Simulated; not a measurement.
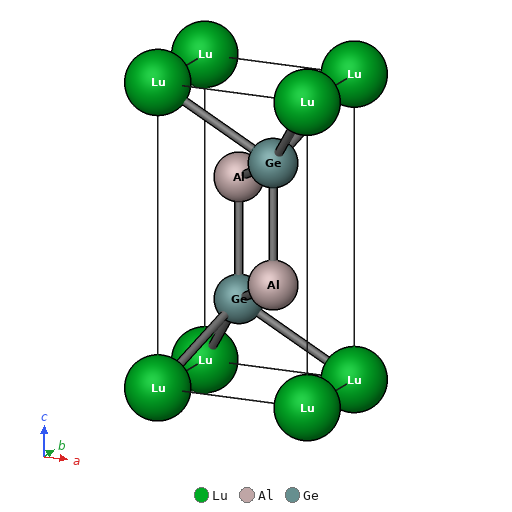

System: LuAl₂Ge₂, space group P-3m1 (No. 164). The picture shows the conventional cell.

The given structure:
```
CELL_PARAMETERS angstrom
4.28139 0.00000 0.00000
-2.14069 3.70779 0.00000
0.00000 0.00000 6.43962
ATOMIC_POSITIONS crystal
Lu 0.00000 0.00000 0.00000
Al 0.33333 0.66667 0.65093
Al 0.66667 0.33333 0.34907
Ge 0.33333 0.66667 0.25151
Ge 0.66667 0.33333 0.74849
```

Input of one of the runs behind the figure:
```
crystal:
  lattice:
    - [4.3097425543, 0.0, 0.0]
    - [-2.1548712772, 3.7323465358, 0.0]
    - [0.0, 0.0, 6.4822703783]
  atoms:
    - { symbol: Lu, position: [0.0, 0.0, 0.0] }
    - { symbol: Al, position: [0.3333333333, 0.6666666667, 0.6509284961] }
    - { symbol: Al, position: [0.6666666667, 0.3333333333, 0.3490715039] }
    - { symbol: Ge, position: [0.3333333333, 0.6666666667, 0.2515100745] }
    - { symbol: Ge, position: [0.6666666667, 0.3333333333, 0.7484899255] }
basis:
  ecutwfc: 420
  ecutrho_ratio: 4
kpoints:
  mp_grid: { grid: [8, 8, 4] }
hamiltonian:
  xc: pbe
scf:
  occupations: { method: gaussian, width: 0.05 }
output:
  forces: true
  stress: true
  eigenvalues: true
relax:
  f_tol: 0.01
  max_steps: 40
  cell: { stress_tol: 0.1, fix: [volume] }
```

Command:
```bash
dft run input.yaml --threads 4 --pin off --max-ram 8192MiB --backend cpu --events-out ev --progress --plain --runs-dir out
```

Calculation: plane-wave density functional theory, PAW datasets, Gaussian smearing 0.05 eV: equation of state, the given cell scaled in volume with shape and atoms relaxed at each volume (as far as symmetry leaves them free); third-order Birch-Murnaghan fit. Level: PBE, no spin polarisation.

- PAW set: soft_2
- wave cutoff: 420 eV
- k mesh: 8×8×4

V(given) is 20.45 Å³/atom.

Predict the energy above the given cell and pressure against V/V(given). The V/V(given) takes the values 0.945, 0.960, 0.980, 1.000, 1.020, 1.040, 1.070, 1.100.

A third-order Birch–Murnaghan fit gives V0 = 20.45 Å³/atom, B0 = 72.3 GPa and B′ = 4.6. The energy above the given cell is 15.54 meV/atom at V/V(given) 0.945 and 38.58 meV/atom at 1.100; the lowest computed point is at V/V(given) 1.000 (0.00 meV/atom). The pressure falls from 4.6 GPa at V/V(given) 0.945 to −5.5 GPa at 1.100, and changes sign near 1.000. The solid is metallic at every point.

```csv
V/V(given),energy above the given cell (meV/atom),pressure (GPa)
0.945,15.54,4.6
0.960,8.00,3.2
0.980,1.95,1.5
1.000,0.00,0.0
1.020,1.75,-1.4
1.040,6.81,-2.6
1.070,19.94,-4.2
1.100,38.58,-5.5
```

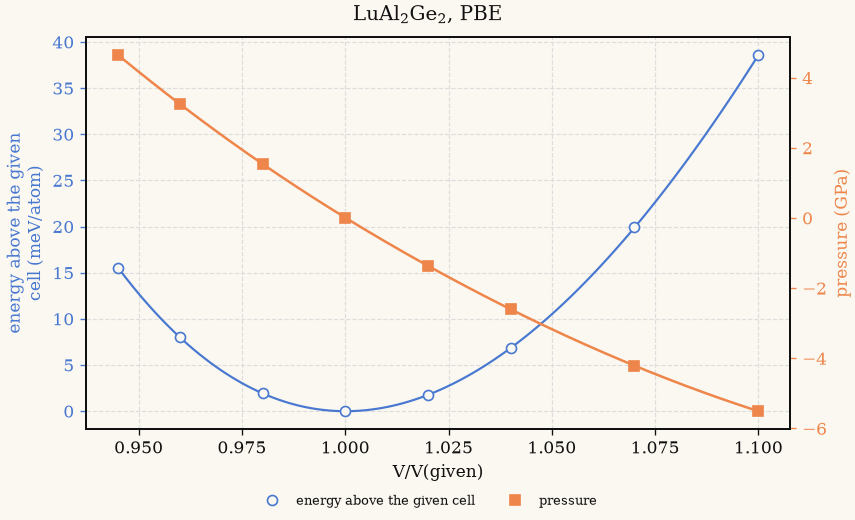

Wall times with 5 atoms in the input, where recorded: PBE fixed-volume relaxation (7 runs), 2.2 to 2.8 s each; PBE single point, 11 s. They ran on 4 threads of AMD EPYC 9R45 (Zen 5). This isn't a like-for-like benchmark. The hosts were shared with other jobs. The program was a development build.
